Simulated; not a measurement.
**NaScSe₂ (charge −1): band-structure calculation (part 1 of 2)**

- system: NaScSe₂ (R-3m, 4 atoms in the cell, total charge −1)
- method: DFT with r2SCAN, PAW plane waves, spin-polarised

The structure derives from an entry of the Crystallography Open Database. Figures and captions count atoms from 1; the log counts them from 0 in places.

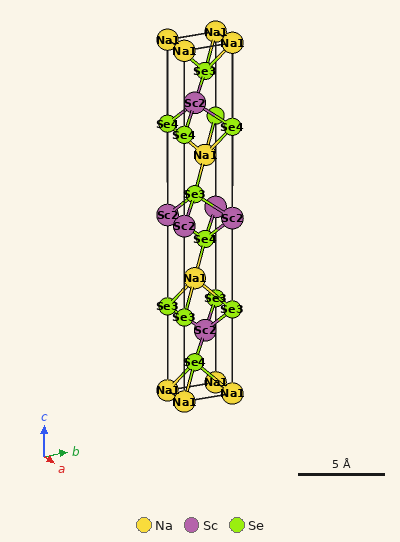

Figure 1. The structure (ball-and-stick view of the cell 3 times as large as that of the calculation, set on its symmetry axes, seen slightly off an axis; atoms are numbered from 1 in the order of the input). Near neighbours in the crystal (not all of them lie inside the picture): Na has 6 Se at 3.00 Å; Sc has 6 Se at 2.74 Å; Se has 3 Na at 3.00 Å and 3 Sc at 2.74 Å.

### The input
```yaml
crystal:
  lattice:
    - [1.97239, 3.416279, 0.0]
    - [-1.97239, 3.416279, 0.0]
    - [0.0, -2.277516, 6.947899]
  atoms:
    - { symbol: Na, position: [0.0, 0.0, 0.0], spin: 0.25 }
    - { symbol: Sc, position: [0.5, 0.5, 0.5], spin: 0.25 }
    - { symbol: Se, position: [0.23958, 0.23958, 0.71874], spin: 0.25 }
    - { symbol: Se, position: [0.76042, 0.76042, 0.28126], spin: 0.25 }
  symmetry: { detect: false, time_reversal: true }
kpoints:
  mp_grid: { grid: [6, 6, 6], shift: [0, 0, 0] }
  band_path:
    path:
      - [0.0, 0.0, 0.0]
      - [0.0, 0.0, 0.5]
      - [0.31542455, -0.31542455, 0.5]
      - [0.31542455, -0.36915089, 0.18457545]
      - [0.5, 0.0, 0.0]
      - [0.0, 0.0, 0.0]
      - [0.34228772, -0.34228772, 0.0]
      - [0.31542455, -0.34228772, 0.34228772]
      - [0.0, -0.5, 0.5]
      - [0.0, 0.0, 0.0]
    npoints: 15
magnetization:
  spin_polarized: true
scf:
  occupations: { method: fermi_dirac, width: 0.0598 }
  lower_state_search: "off"
  max_iter: 200
hamiltonian:
  pseudopotentials: { kind: paw }
  xc: r2scan
basis:
  ecutwfc: 500
  fft_grid_basis: typed
total_charge: -1.0
output:
  forces: true
  stress: true
  eigenvalues: true
  bader: true
  populations: true
  elf: true
  write_potential: true
  volumetric_format: npy
  dos:
    e_range: [-12, 8]
    de: 0.05
    projected: { site_lists: { Na: [Na], Sc: [Sc], Se: [Se] } }
  write_density: true
checkpoint:
  read: saved_state
```

Machine: 1 thread of Arm Neoverse V1, 24 GiB of memory available, shared host.

Command:
```bash
dft run input.yaml --threads 1 --pin off --max-ram 2560MiB --backend cpu --events-out ev --progress --plain --runs-dir out
```

### Output
```
Engine: dft, aarch64-unknown-linux-gnu
Pseudopotentials: kind: paw
Pseudopotential: Na, paw, valence charge 9, recommended cutoff 500 eV (meta_gga), Na.paw
Pseudopotential: Sc, paw, valence charge 11, recommended cutoff 500 eV (meta_gga), Sc.paw
Pseudopotential: Se, paw, valence charge 16, recommended cutoff 500 eV (meta_gga), Se.paw
Functional definition: r2SCAN
  parameter k0 = 0.174
  parameter k1 = 0.065
  parameter a1 = 4.9479
  exchange = r2scan_x(k0 = k0, k1 = k1, a1 = a1)
  correlation = r2scan_c
Crystal: 4 atoms, lattice volume = 93.633 Å³
Basis set: ecut = 500 eV, 2383 PW (Γ), exchange–correlation on 120×120×216 points (64 copies of the dense FFT grid, shifted against one another)
Bands: 33, of which v1, the nominal top of the filled ones, is band 27 counted from 1 (26 counted from 0)
Symmetry: 1 space group operations
k-points: 112 of 216 (time reversal used)
Non-local potential: Na, projectors of the file, l = 0: 3, l = 1: 2, l = 2: 1
Non-local potential: Sc, projectors of the file, l = 0: 3, l = 1: 2, l = 2: 3, l = 3: 1
Non-local potential: Se, projectors of the file, l = 0: 2, l = 1: 2, l = 2: 3, l = 3: 1
PAW form: soft (Blöchl's): semilocal exchange-correlation on the pseudo side does not see the compensation charge
PAW frozen core: Na, regenerated for the run's functional (the file was generated under x = pbe(κ = 0.804, μ = 0.2195149727645171), c = pbe(β = 0.06672455060314922))
PAW frozen core: Sc, regenerated for the run's functional (the file was generated under x = pbe(κ = 0.804, μ = 0.2195149727645171), c = pbe(β = 0.06672455060314922))
PAW frozen core: Se, regenerated for the run's functional (the file was generated under x = pbe(κ = 0.804, μ = 0.2195149727645171), c = pbe(β = 0.06672455060314922))
PAW one-centre angular grid: Na, 302 points (default); XC on 339 of its mesh's 2595 points in the sphere
PAW one-centre angular grid: Sc, 590 points (default); XC on 160 Gauss nodes
PAW one-centre angular grid: Se, 590 points (default); XC on 160 Gauss nodes
Initial density: read from a saved state, or passed on in memory by an earlier SCF of this step, an earlier step, the calling program or the single point that the run made first
Starting moments: Σ|m| = 1 μB on 4 of 4 sites; this step starts from the density that it was given
Initial wavefunctions: pseudopotential atomic-orbital guess
Functional: x = r2scan, c = r2scan; τ floored in thin density (d = 2e-4 eV/Å³)
iter 1 solved again at ethr=2.17e-6 eV; its pass at ethr=3.10e-3 eV (dr2=1.15e-3 eV) is discarded
SCF iter   1: F=-14583.753263 eV  HF=-14583.701207 eV  |F-HF|=5.21e-2  |Δ(HF+E_count)|=         —  Δρ=2.39e-3 (↑1.32e-3 ↓2.39e-3)  dr2=1.10e-3  dr2_τ=4.76e-4  dr2_m=6.66e-4  M=0.004 μB ∫|m|=0.011 μB  β_m=0.30  ethr=2.17e-6  ⟨swp⟩=2.1  Hψ=39638  notcnv=0
preconditioner: auto → Kerker (q_TF=auto, 2.481 Å⁻¹)  [metal: Δε(μ)=0.055 eV  Ē_g=9.054 eV  σ=0.060 eV  W_gap=0.22  n_scr=28 (ndim 8)  ℏωp=15.8 eV  f_vac=0.020  D(μ)=2.77/eV (n_scr^D=22)]
spin=Collinear: Kerker preconditioning applied to the charge; magnetization (m = ρ↑ − ρ↓) channel mixes plain (no charge-response kernel on spin).
SCF iter   2: F=-14583.754827 eV  HF=-14583.744626 eV  |F-HF|=1.02e-2  |Δ(HF+E_count)|=   4.34e-2  Δρ=1.70e-3 (↑9.58e-4 ↓1.70e-3)  dr2=7.11e-4  dr2_τ=2.03e-4  dr2_m=3.28e-4  M=-0.001 μB ∫|m|=0.006 μB  β_m=0.30  ethr=2.08e-6  ⟨swp⟩=2.0  Hψ=15452  notcnv=0  κ⁻¹=1.0e0(r=1)
SCF iter   3: F=-14583.755341 eV  HF=-14583.752205 eV  |F-HF|=3.14e-3  |Δ(HF+E_count)|=   7.58e-3  Δρ=5.97e-4 (↑3.64e-4 ↓5.97e-4)  dr2=1.10e-4  dr2_τ=2.33e-5  dr2_m=1.64e-4  M=-0.001 μB ∫|m|=0.005 μB  β_m=0.30  ethr=1.34e-6  ⟨swp⟩=2.0  Hψ=15620  notcnv=0  κ⁻¹=8.0e-2(r=2)
SCF iter   4: F=-14583.755473 eV  HF=-14583.753846 eV  |F-HF|=1.63e-3  |Δ(HF+E_count)|=   1.64e-3  Δρ=4.04e-4 (↑4.04e-4 ↓2.62e-4)  dr2=3.73e-5  dr2_τ=9.98e-6  dr2_m=8.24e-5  M=-0.001 μB ∫|m|=0.004 μB  β_m=0.30  ethr=2.07e-7  ⟨swp⟩=2.0  Hψ=14347  notcnv=0  κ⁻¹=5.5e-3(r=3)
SCF iter   5: F=-14583.755535 eV  HF=-14583.754698 eV  |F-HF|=8.37e-4  |Δ(HF+E_count)|=   8.52e-4  Δρ=2.65e-4 (↑2.65e-4 ↓1.87e-4)  dr2=6.38e-6  dr2_τ=4.91e-6  dr2_m=4.14e-5  M=-0.001 μB ∫|m|=0.003 μB  β_m=0.30  ethr=7.04e-8  ⟨swp⟩=2.0  Hψ=13476  notcnv=0  κ⁻¹=3.6e-4(r=4)
SCF iter   6: F=-14583.755567 eV  HF=-14583.755142 eV  |F-HF|=4.25e-4  |Δ(HF+E_count)|=   4.44e-4  Δρ=1.66e-4 (↑1.66e-4 ↓1.49e-4)  dr2=2.42e-6  dr2_τ=2.31e-6  dr2_m=2.09e-5  M=-0.001 μB ∫|m|=0.003 μB  β_m=0.30  ethr=1.20e-8  ⟨swp⟩=2.5  Hψ=13504  notcnv=0  κ⁻¹=1.8e-4(r=5)
SCF iter   7: F=-14583.755583 eV  HF=-14583.755364 eV  |F-HF|=2.19e-4  |Δ(HF+E_count)|=   2.22e-4  Δρ=1.14e-4 (↑1.09e-4 ↓1.14e-4)  dr2=5.45e-7  dr2_τ=1.14e-6  dr2_m=1.05e-5  M=-0.002 μB ∫|m|=0.002 μB  β_m=0.30  ethr=4.56e-9  ⟨swp⟩=2.0  Hψ=13504  notcnv=0  κ⁻¹=2.1e-5(r=6)
SCF iter   8: F=-14583.755592 eV  HF=-14583.755478 eV  |F-HF|=1.14e-4  |Δ(HF+E_count)|=   1.14e-4  Δρ=8.08e-5 (↑7.74e-5 ↓8.08e-5)  dr2=1.15e-7  dr2_τ=5.83e-7  dr2_m=5.34e-6  M=-0.002 μB ∫|m|=0.002 μB  β_m=0.30  ethr=1.03e-9  ⟨swp⟩=2.0  Hψ=13504  notcnv=0  κ⁻¹=6.8e-6(r=7)
SCF iter   9: F=-14583.755597 eV  HF=-14583.755537 eV  |F-HF|=5.96e-5  |Δ(HF+E_count)|=   5.94e-5  Δρ=5.65e-5 (↑5.63e-5 ↓5.65e-5)  dr2=3.54e-8  dr2_τ=2.97e-7  dr2_m=2.72e-6  M=-0.002 μB ∫|m|=0.002 μB  β_m=0.92  ethr=1.89e-10  ⟨swp⟩=9.0  Hψ=46472  notcnv=0
Mixer restart at iter 9: flushing history
spin-set hold released at iteration 9 (site moments contracting): the magnetisation degrees of freedom join the quasi-Newton model from the next iteration; the mixer history was flushed
iter 10 did not close the SCF: its close was put off for a magnetic moment that had not settled (scf_convergence_deferred on its scf_iter line)
SCF iter  10: F=-14583.755602 eV  HF=-14583.755600 eV  |F-HF|=1.60e-6  |Δ(HF+E_count)|=   6.31e-5  Δρ=8.88e-6 (↑8.45e-6 ↓8.88e-6)  dr2=2.50e-8  dr2_τ=6.12e-9  dr2_m=6.00e-8  M=-0.002 μB ∫|m|=0.002 μB  β_m=1.20  ethr=6.68e-11  ⟨swp⟩=10.1  Hψ=56224  notcnv=0  κ⁻¹=1.0e0(r=1)
iter 11 did not close the SCF: its close was put off for a magnetic moment that had not settled (scf_convergence_deferred on its scf_iter line)
SCF iter  11: F=-14583.755602 eV  HF=-14583.755602 eV  |F-HF|=5.12e-8  |Δ(HF+E_count)|=   1.81e-6  Δρ=3.30e-6 (↑3.30e-6 ↓3.26e-6)  dr2=1.81e-8  dr2_τ=6.79e-10  dr2_m=6.76e-9  M=-0.002 μB ∫|m|=0.002 μB  β_m=1.20  ethr=4.71e-11  ⟨swp⟩=4.9  Hψ=41388  notcnv=0  κ⁻¹=7.2e-3(r=2)
iter 12 did not close the SCF: its close was put off for a magnetic moment that had not settled (scf_convergence_deferred on its scf_iter line)
SCF iter  12: F=-14583.755602 eV  HF=-14583.755602 eV  |F-HF|=5.19e-8  |Δ(HF+E_count)|=   4.00e-8  Δρ=3.43e-6 (↑3.40e-6 ↓3.43e-6)  dr2=1.31e-8  dr2_τ=6.53e-10  dr2_m=8.59e-9  M=-0.002 μB ∫|m|=0.002 μB  β_m=1.20  ethr=3.41e-11  ⟨swp⟩=4.1  Hψ=37096  notcnv=0  κ⁻¹=4.8e-4(r=3)
iter 13 did not close the SCF: its close was put off for a magnetic moment that had not settled (scf_convergence_deferred on its scf_iter line)
SCF iter  13: F=-14583.755602 eV  HF=-14583.755602 eV  |F-HF|=7.46e-8  |Δ(HF+E_count)|=   7.79e-8  Δρ=4.18e-6 (↑4.15e-6 ↓4.18e-6)  dr2=6.73e-9  dr2_τ=9.18e-10  dr2_m=1.44e-8  M=-0.003 μB ∫|m|=0.003 μB  β_m=1.20  ethr=2.47e-11  ⟨swp⟩=4.7  Hψ=39830  notcnv=0  κ⁻¹=1.2e-4(r=4)
iter 14 did not close the SCF: its close was put off for a magnetic moment that had not settled (scf_convergence_deferred on its scf_iter line)
SCF iter  14: F=-14583.755602 eV  HF=-14583.755602 eV  |F-HF|=7.15e-8  |Δ(HF+E_count)|=   7.69e-9  Δρ=4.09e-6 (↑4.07e-6 ↓4.09e-6)  dr2=6.99e-9  dr2_τ=8.81e-10  dr2_m=1.38e-8  M=-0.003 μB ∫|m|=0.003 μB  β_m=1.20  ethr=1.27e-11  ⟨swp⟩=4.2  Hψ=29943  notcnv=0  κ⁻¹=6.9e-7(r=5)
iter 15 did not close the SCF: its close was put off for a magnetic moment that had not settled (scf_convergence_deferred on its scf_iter line)
SCF iter  15: F=-14583.755602 eV  HF=-14583.755602 eV  |F-HF|=1.02e-8  |Δ(HF+E_count)|=   1.33e-7  Δρ=2.22e-6 (↑2.22e-6 ↓2.22e-6)  dr2=5.76e-9  dr2_τ=2.58e-10  dr2_m=3.71e-9  M=-0.001 μB ∫|m|=0.001 μB  β_m=1.20  ethr=1.27e-11  ⟨swp⟩=4.6  Hψ=41063  notcnv=0  κ⁻¹=3.5e-7(r=6)
iter 16 did not close the SCF: its close was put off for a magnetic moment that had not settled (scf_convergence_deferred on its scf_iter line)
SCF iter  16: F=-14583.755602 eV  HF=-14583.755602 eV  |F-HF|=3.62e-9  |Δ(HF+E_count)|=   4.39e-8  Δρ=1.31e-6 (↑1.31e-6 ↓1.26e-6)  dr2=3.21e-9  dr2_τ=1.14e-10  dr2_m=2.80e-10  M=-0.000 μB ∫|m|=0.000 μB  β_m=1.20  ethr=1.09e-11  ⟨swp⟩=4.8  Hψ=40646  notcnv=0  κ⁻¹=3.5e-7(r=7)
iter 17 did not close the SCF: its close was put off for a magnetic moment that had not settled (scf_convergence_deferred on its scf_iter line)
SCF iter  17: F=-14583.755602 eV  HF=-14583.755602 eV  |F-HF|=2.94e-9  |Δ(HF+E_count)|=   2.32e-9  Δρ=7.33e-7 (↑7.29e-7 ↓7.33e-7)  dr2=1.27e-9  dr2_τ=4.70e-11  dr2_m=6.23e-11  M=-0.000 μB ∫|m|=0.000 μB  β_m=1.20  ethr=6.05e-12  ⟨swp⟩=4.0  Hψ=35421  notcnv=0  κ⁻¹=2.7e-7(r=8)
SCF iter  18: F=-14583.755602 eV  HF=-14583.755602 eV  |F-HF|=1.00e-9  |Δ(HF+E_count)|=   2.90e-9  Δρ=3.84e-7 (↑3.84e-7 ↓3.30e-7)  dr2=3.25e-10  dr2_τ=7.63e-12  dr2_m=5.12e-11  M=-0.000 μB ∫|m|=0.000 μB  ethr=2.39e-12  ⟨swp⟩=4.0  Hψ=35852  notcnv=0
WARN: the starting moments were not kept: the SCF closed with an absolute magnetisation of 2.1e-4 μB, where they sum to 1 μB in size (4 sites). That is at most 0.1 of that sum. Measured as dr2_m measures the in/out step, that magnetisation stands 9.3e-9 eV from none, at or under the dr2_threshold of 1.0e-7 eV: it is no larger than a step whose dr2_m would equal this threshold. The system may hold no moment; this SCF shows only that its start led to no more than that. This SCF took its magnetisation from a saved state (the deck's checkpoint.read, a session's seed or a resume), or from the single point or search that the run made first, and not from the starting moments. Where the run's atoms have moved since that state, how it is taken is a key of its own (checkpoint.density_extrapolation: follow_atoms, where typed, takes the whole of its magnetisation to them with its atoms, but for some exceptions; the density_extrapolation keyword of a session's seed is the same key). To be rid of a resumed run's state, run its deck in a fresh run directory. To be rid of the state of a single point that the run made first, give starting moments in the input or, where a deck that gives them still makes one, type scf.lower_state_search: off. To try another start, run it without that state.
SCF 1 converged in 18 iterations: F = -14583.755602 eV  dr2 = 3.25e-10
  greatest PAW one-centre occupation: 1.000 electrons in one spin orbital (limit 2), on the Na atom at site 0 (counted from 0), in its partial waves of l = 0
```

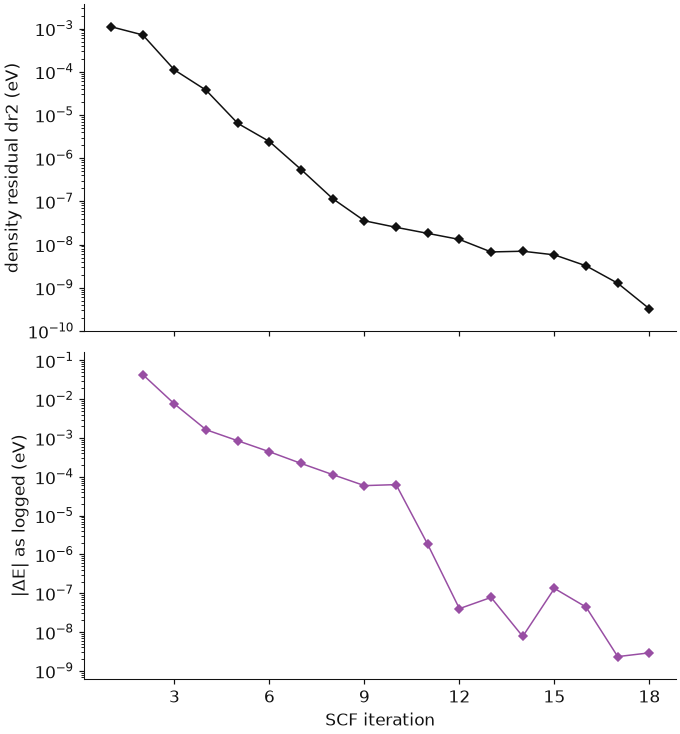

Figure 2. Convergence of the self-consistent field: density residual dr2 and size of the energy change against the SCF iteration. The residual falls almost steadily, with no more than small rises.

Timing: the run behind this (4 atoms in its input) took 11 min (wall time) on one thread of Arm Neoverse V1. The machine was shared with other jobs. The program was a development build.
